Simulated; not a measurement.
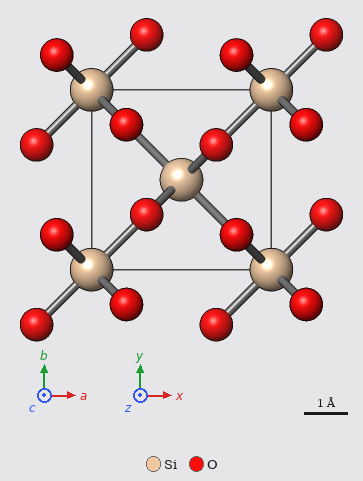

A crystal of SiO$_{2}$ (P4_2/mnm): the cell is strained equally along x and y and separately along z, with the atoms kept at their fractional coordinates. x, y and z are the Cartesian axes of the input. The picture shows the reference cell. A ball-and-stick model of the cell of the calculation, repeated 1 × 1 × 3 with one cell outlined, seen along the c axis.

Computed with an electronic-structure code, DFT r2SCAN, scalar-relativistic, plane waves, PAW. Set-up: plane-wave cutoff 500 eV; k-point mesh 6 × 6 × 8; occupations gaussian; smearing width 0.05 eV; no spin polarisation. Energies (free energies at the smearing named) are counted from the relaxed crystal.

Input file:
```yaml
crystal:
  lattice:
    - [4.1854060762, 0.0, 0.0]
    - [0.0, 4.1854060762, 0.0]
    - [0.0, 0.0, 2.6687449733]
  atoms:
    - { symbol: Si, position: [0.5, 0.5, 0.5] }
    - { symbol: Si, position: [0.0, 0.0, 0.0] }
    - { symbol: O, position: [0.6938852014, 0.6938852014, 0.0] }
    - { symbol: O, position: [0.1938852014, 0.8061147986, 0.5] }
    - { symbol: O, position: [0.3061147986, 0.3061147986, 0.0] }
    - { symbol: O, position: [0.8061147986, 0.1938852014, 0.5] }
basis:
  ecutwfc: 500
kpoints:
  mp_grid: { grid: [6, 6, 8] }
hamiltonian:
  xc: r2scan
scf:
  occupations: { method: gaussian, width: 0.05 }
output:
  forces: true
  stress: true
  eigenvalues: true
  write_density: true
  write_potential: true
  elf: true
  volumetric_format: npy
```

Launched with:
```bash
dft run input.yaml --threads 2 --pin off --max-ram 5120MiB --backend cpu --events-out ev --progress --plain --runs-dir out
```

**Predict the energy profile on a grid with rows −0.080, −0.040, 0.000, 0.040, 0.080 and columns −0.080, −0.040, 0.000, 0.040, 0.080 (strain along x and y; strain along z).**

Rows: strain along x and y; columns: strain along z; values in meV/atom.

```
        −0.080  −0.040  0.000  0.040  0.080
−0.080     609     403    286    238    244
−0.040     287     134     64     59    101
 0.000     145      33      0     27     99
 0.040     137      57     53    105    199
 0.080     231     175    190    260    370
```

In pairs of (strain along x and y; strain along z): the lowest computed point lies at (0.000, 0.000) (0 meV/atom), the highest at (−0.080, −0.080) (609 meV/atom). The valley is tilted: raising the in-plane strain is made harder by raising the strain along z. Over the ranges scanned the energy rises more along the first axis, the in-plane strain. The pressure runs from −47.8 GPa at (0.080, 0.080) to 139.4 GPa at (−0.080, −0.080).

As a map, interpolated between the computed points (dots):

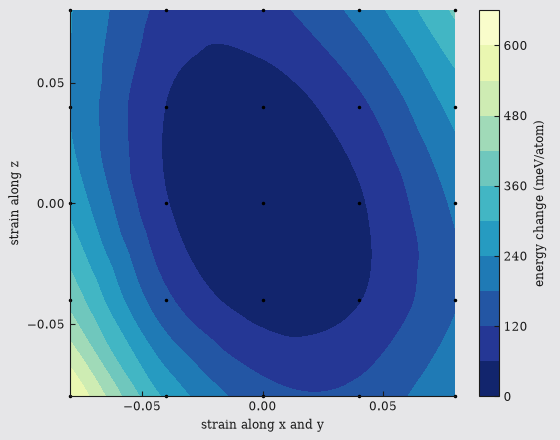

Cost: 25 of the runs behind this (r2SCAN single point; inputs of 6 atoms) took 2.9 to 7 s of wall time each (median 4.2 s), on 2 threads of Intel Xeon Platinum 8259CL (Skylake/Cascade Lake) or virtual AMD Turin (Zen 5). The hosts were shared, and the program was a development build.
